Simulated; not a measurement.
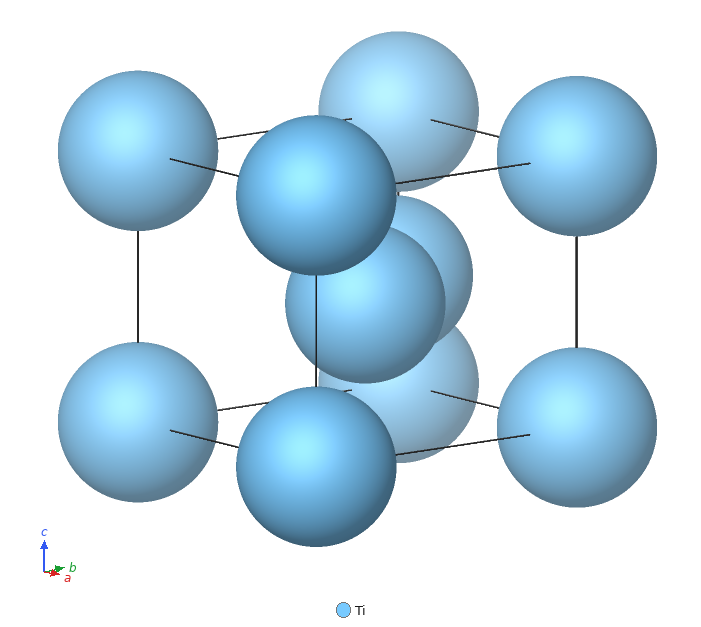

The crystal in a spheres-only representation, seen slightly off an axis. The unit cell is outlined; an atom on or near a face, edge or corner is repeated at each equivalent position.

What is the cell content?

3 (titanium), counting shared atoms by their share.

Which ideal structure underlies this cell?

Strictly the space group is Pm (No. 6, within 0.01 Å). It is a distorted form of a primitive hexagonal structure, space group P6/mmm (No. 191) within 0.45 Å: ω phase (AlB₂-like).

The model was built from a structure listed in the Materials Project. The cell was then strained or its atoms displaced on purpose. A calculation with the program used it as input.

At this level of theory the run's own cell isn't at rest (force components up to 0.9 eV/Å), so its distances can differ from those at equilibrium, the more so the softer the solid.

The r2SCAN single point behind this (3 atoms in its input) took 28 s on 2 threads of virtual AMD Turin (Zen 5), with a peak memory of 1.2 GiB. The host was shared, and the program was a development build.
